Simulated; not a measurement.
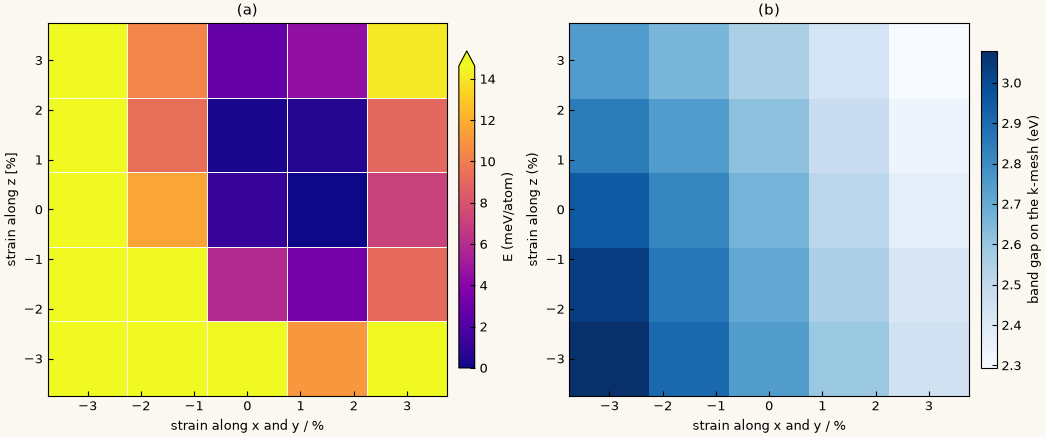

MgSe (P6_3mc, No. 186; 4 atoms in the cell). 
- The cell is strained homogeneously, by one strain along x and y and another along z, with fractional coordinates fixed (x along [1 0 0], z along [0 0 1] of the conventional cell).
- First axis: strain along x and y. Second axis: strain along z.
- The scan uses a 5 × 5 grid.
- Points are written as (first, second).
- Energies: meV/atom, counted from the lowest grid point.
- The reference cell is the one listed in the database, not relaxed at this level.
- Method: DFT PBE, scalar-relativistic, plane waves, PAW. Settings: cutoff 420 eV, k-mesh 6×6×4 in the order of the run's cell vectors, gaussian smearing 0.05 eV, no spin polarisation.

Panel (a) is the energy and panel (b) the computed band gap on the k-mesh on the same grid.

The picture shows one coloured cell a grid point, one colour for all values above the top of the scale.

### How does the band gap on the k-mesh vary over the map, and what is it at the lowest grid point?

It runs from 2.29 eV at (3.0 %, 3.0 %) to 3.08 eV at (−3.0 %, −3.0 %). At the lowest grid point, (1.5 %, 0.0 %), it is 2.52 eV.

| strain along z ↓, strain along x and y → | −3.0 | −1.5 | 0.0 | 1.5 | 3.0 |
| --- | --- | --- | --- | --- | --- |
| 3.0 | 2.75 | 2.66 | 2.56 | 2.43 | 2.29 |
| 1.5 | 2.85 | 2.75 | 2.62 | 2.47 | 2.33 |
| 0.0 | 2.95 | 2.82 | 2.67 | 2.52 | 2.37 |
| −1.5 | 3.04 | 2.87 | 2.71 | 2.56 | 2.41 |
| −3.0 | 3.08 | 2.91 | 2.75 | 2.60 | 2.45 |
